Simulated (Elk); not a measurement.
Field-gradient calculation, with input and output: ZrPt (part 2 of 2)

ZrPt (Pm-3m, 2 atoms in the cell); DFT, revPBE, all-electron APW+lo, Dirac cores, scalar-relativistic bands, no spin polarisation (Elk 11.2.3 (patched build)); R·Gmax 6, 10×10×10 k-mesh. The structure derives from a Materials Project entry. Its volume is 1.04 times that of the source entry. It belongs to a series of runs on one base structure; here: settings varied at random.

Geometry of the input (Å; fractional positions):
```
3.4043  0.0000  0.0000
0.0000  3.4043  0.0000
0.0000  0.0000  3.4043
Zr 0.5000  0.5000  0.5000
Pt 0.0000  0.0000  0.0000
```

INFO.OUT, continued:
```
Energies :
 Fermi                       :     0.24337481056807
 sum of occupied eigenvalues :     -13472.523785280
 electron kinetic            :      24819.105312879
 core electron kinetic       :      23937.799776981
 Coulomb                     :     -46394.915450523
 Coulomb potential           :     -37697.270583574
 nuclear-nuclear             :     -2083.3858474907
 electron-nuclear            :     -50974.012756861
 Hartree                     :      6662.4831538284
 Madelung                    :     -27546.280158736
 xc potential                :     -594.35851458590
 exchange                    :     -464.67647714025
 correlation                 :     -6.8445159568846
 electron entropic           :    -0.28067632681158E-02
 total energy                :     -22047.333937504

Difference between fixed linearisation and Fermi energies (dlefe) :  -0.1210875566

Charges :
 core                        :    76.00000000
 valence                     :    42.00000000
 interstitial                :    4.207058867
 muffin-tins (core leakage)
  species : 1 (Zr)
   atom 1                    :    37.48515148     (  0.8943387126E-05)
  species : 2 (Pt)
   atom 1                    :    76.30778965     (  0.4267737532E-03)
 total in muffin-tins        :    113.7929411
 total calculated charge     :    117.9934349
 total charge                :    118.0000000
 error                       :   0.6565064999E-02

RMS change in Kohn-Sham potential (target) :   0.4223191839     (  0.1000000000E-05)
Absolute change in total energy (target)   :   0.5042168090     (  0.1000000000E-04)

[... loops left out ...]

┌──────────────────┐
│ Loop number : 18 │
└──────────────────┘

Energies :
 Fermi                       :     0.34397146060461
 sum of occupied eigenvalues :     -13466.769904515
 electron kinetic            :      24829.772821536
 core electron kinetic       :      23937.773863299
 Coulomb                     :     -46404.086289123
 Coulomb potential           :     -37679.914826454
 nuclear-nuclear             :     -2083.3858474907
 electron-nuclear            :     -51010.450189476
 Hartree                     :      6689.7497478434
 Madelung                    :     -27564.128875896
 xc potential                :     -616.62789959711
 exchange                    :     -465.31708169473
 correlation                 :     -6.8451720220276
 electron entropic           :    -0.27460823187242E-02
 total energy                :     -22046.478467386

Difference between fixed linearisation and Fermi energies (dlefe) :  -0.1242980466

Charges :
 core                        :    76.00000000
 valence                     :    42.00000000
 interstitial                :    3.739354868
 muffin-tins (core leakage)
  species : 1 (Zr)
   atom 1                    :    37.37290304     (  0.8558062664E-05)
  species : 2 (Pt)
   atom 1                    :    76.88774209     (  0.3813408412E-03)
 total in muffin-tins        :    114.2606451
 total calculated charge     :    117.9938761
 total charge                :    118.0000000
 error                       :   0.6123903507E-02

RMS change in Kohn-Sham potential (target) :   0.2204127933E-07 (  0.1000000000E-05)
Absolute change in total energy (target)   :   0.7937054761E-05 (  0.1000000000E-04)

Convergence targets achieved

┌──────────────────┐
│ Loop number : 19 │
└──────────────────┘

Energies :
 Fermi                       :     0.34397147010047
 sum of occupied eigenvalues :     -13466.769903508
 electron kinetic            :      24829.772821893
 core electron kinetic       :      23937.773863341
 Coulomb                     :     -46404.086289281
 Coulomb potential           :     -37679.914826369
 nuclear-nuclear             :     -2083.3858474907
 electron-nuclear            :     -51010.450189866
 Hartree                     :      6689.7497480755
 Madelung                    :     -27564.128876096
 xc potential                :     -616.62789903118
 exchange                    :     -465.31708170316
 correlation                 :     -6.8451720218036
 electron entropic           :    -0.27460822485738E-02
 total energy                :     -22046.478467195

Difference between fixed linearisation and Fermi energies (dlefe) :  -0.1242980477

Charges :
 core                        :    76.00000000
 valence                     :    42.00000000
 interstitial                :    3.739354866
 muffin-tins (core leakage)
  species : 1 (Zr)
   atom 1                    :    37.37290303     (  0.8558065257E-05)
  species : 2 (Pt)
   atom 1                    :    76.88774211     (  0.3813408432E-03)
 total in muffin-tins        :    114.2606451
 total calculated charge     :    117.9938761
 total charge                :    118.0000000
 error                       :   0.6123903538E-02

┌──────────────────────────────┐
│ Self-consistent loop stopped │
└──────────────────────────────┘

Warning : core states of species 2 leak from the muffin-tin :   0.3813408432E-03

Wrote STATE.OUT
```

File EVALCORE.OUT:
```
Species :    1 (Zr), atom :    1
 n =  1, l =  0, k =  1 :   -654.2971355
 n =  2, l =  0, k =  1 :   -90.20387169
 n =  2, l =  1, k =  1 :   -82.51712732
 n =  2, l =  1, k =  2 :   -79.36221765
 n =  3, l =  0, k =  1 :   -14.35730214
 n =  3, l =  1, k =  1 :   -11.49691227
 n =  3, l =  1, k =  2 :   -10.99463496
 n =  3, l =  2, k =  2 :   -5.957291462
 n =  3, l =  2, k =  3 :   -5.865521394

Species :    2 (Pt), atom :    1
 n =  1, l =  0, k =  1 :   -2877.684353
 n =  2, l =  0, k =  1 :   -504.7889589
 n =  2, l =  1, k =  1 :   -483.6935318
 n =  2, l =  1, k =  2 :   -420.1470064
 n =  3, l =  0, k =  1 :   -118.2313205
 n =  3, l =  1, k =  1 :   -108.7847040
 n =  3, l =  1, k =  2 :   -94.81375879
 n =  3, l =  2, k =  2 :   -79.12954791
 n =  3, l =  2, k =  3 :   -76.11878362
 n =  4, l =  0, k =  1 :   -25.06228356
 n =  4, l =  1, k =  1 :   -21.05696105
 n =  4, l =  1, k =  2 :   -17.73023248
 n =  4, l =  2, k =  2 :   -11.18189199
 n =  4, l =  2, k =  3 :   -10.56322117
 n =  5, l =  0, k =  1 :   -3.283393651
```

File EFG.OUT:
```
(electric field gradient tensor is in Cartesian coordinates)


Species :    1 (Zr), atom :    1

 EFG tensor :
 -0.6085186591E-16 -0.1349376501E-16  0.3705795164E-16
 -0.1349376501E-16 -0.8295415571E-16 -0.1081756516E-17
  0.3705795164E-16 -0.1081756516E-17  0.1438060216E-15
 trace :   0.2982880298E-29
 eigenvalues :
 -0.9044017130E-16 -0.5991902186E-16  0.1503591932E-15


Species :    2 (Pt), atom :    1

 EFG tensor :
 -0.3817699613E-16 -0.7153701919E-16  0.1595157007E-15
 -0.7153701919E-16  0.2244607814E-16  0.1137101048E-17
  0.1595157007E-15  0.1137101048E-17  0.1573091799E-16
 trace :  -0.3389636702E-30
 eigenvalues :
 -0.1880004713E-15  0.2216466231E-16  0.1658358090E-15
```

File LINENGY.OUT:
```
Species : 1 (Zr), atom : 1
 APW functions :
  l = 0, energy derivative = 0 :   0.2196734140
  l = 1, energy derivative = 0 :   0.2196734140
  l = 2, energy derivative = 0 :   0.2196734140
  l = 3, energy derivative = 0 :   0.2196734140
  l = 4, energy derivative = 0 :   0.2196734140
  l = 5, energy derivative = 0 :   0.2196734140
  l = 6, energy derivative = 0 :   0.2196734140
 local-orbital functions :
  l.o. = 1, l = 0, energy derivative = 0 :   0.2196734140
  l.o. = 1, l = 0, energy derivative = 1 :   0.2196734140
  l.o. = 2, l = 1, energy derivative = 0 :   0.2196734140
  l.o. = 2, l = 1, energy derivative = 1 :   0.2196734140
  l.o. = 3, l = 2, energy derivative = 0 :   0.2196734140
  l.o. = 3, l = 2, energy derivative = 1 :   0.2196734140
  l.o. = 4, l = 0, energy derivative = 0 :   0.2196734140
  l.o. = 4, l = 0, energy derivative = 0 :   -1.484362011
  l.o. = 5, l = 1, energy derivative = 0 :   0.2196734140
  l.o. = 5, l = 1, energy derivative = 0 :  -0.6600940607

Species : 2 (Pt), atom : 1
 APW functions :
  l = 0, energy derivative = 0 :   0.2196734140
  l = 1, energy derivative = 0 :   0.2196734140
  l = 2, energy derivative = 0 :   0.2196734140
  l = 3, energy derivative = 0 :   0.2196734140
  l = 4, energy derivative = 0 :   0.2196734140
  l = 5, energy derivative = 0 :   0.2196734140
  l = 6, energy derivative = 0 :   0.2196734140
 local-orbital functions :
  l.o. = 1, l = 0, energy derivative = 0 :   0.2196734140
  l.o. = 1, l = 0, energy derivative = 1 :   0.2196734140
  l.o. = 2, l = 1, energy derivative = 0 :   0.2196734140
  l.o. = 2, l = 1, energy derivative = 1 :   0.2196734140
  l.o. = 3, l = 2, energy derivative = 0 :   0.2196734140
  l.o. = 3, l = 2, energy derivative = 1 :   0.2196734140
  l.o. = 4, l = 3, energy derivative = 0 :   0.2196734140
  l.o. = 4, l = 3, energy derivative = 1 :   0.2196734140
  l.o. = 5, l = 3, energy derivative = 0 :   0.2196734140
  l.o. = 5, l = 3, energy derivative = 0 :   -2.125850678
  l.o. = 6, l = 1, energy derivative = 0 :   0.2196734140
  l.o. = 6, l = 1, energy derivative = 0 :   -1.598526839
  l.o. = 7, l = 2, energy derivative = 0 :   0.2196734140
  l.o. = 7, l = 2, energy derivative = 0 :   0.2807868107
  l.o. = 8, l = 3, energy derivative = 0 :   0.2196734140
  l.o. = 8, l = 3, energy derivative = 1 :   0.2196734140
  l.o. = 8, l = 3, energy derivative = 2 :   0.2196734140
```

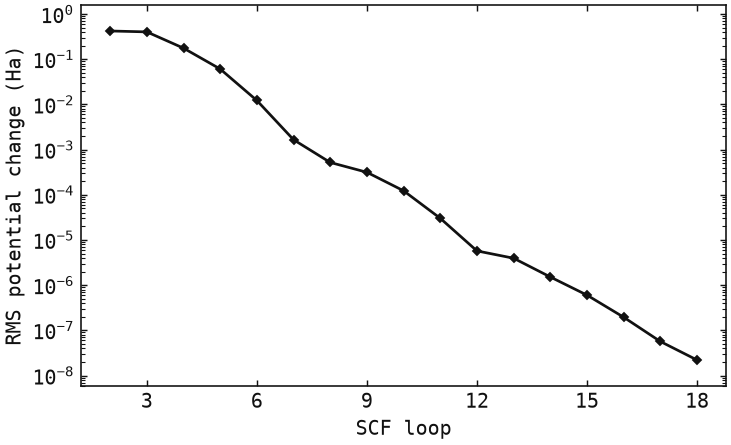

Convergence of the self-consistent field: RMS potential change against the SCF loop. The residual falls at every step.

Key numbers:

| quantity | value |
| --- | --- |
| outcome | converged |
| space group (tolerance 0.01 Å) | Pm-3m (221) |
| total energy | −22046.478467 hartree |
| Fermi energy | 0.343971 hartree |
| hardware | 1 thread of Arm Neoverse N1, 54 GiB of memory available, shared host |
| wall time | 54 s |
| peak memory | 0.06 GiB |

The program warns: core states of species 2 leak from the muffin-tin. Spin–orbit coupling is left out, which matters for Pt.
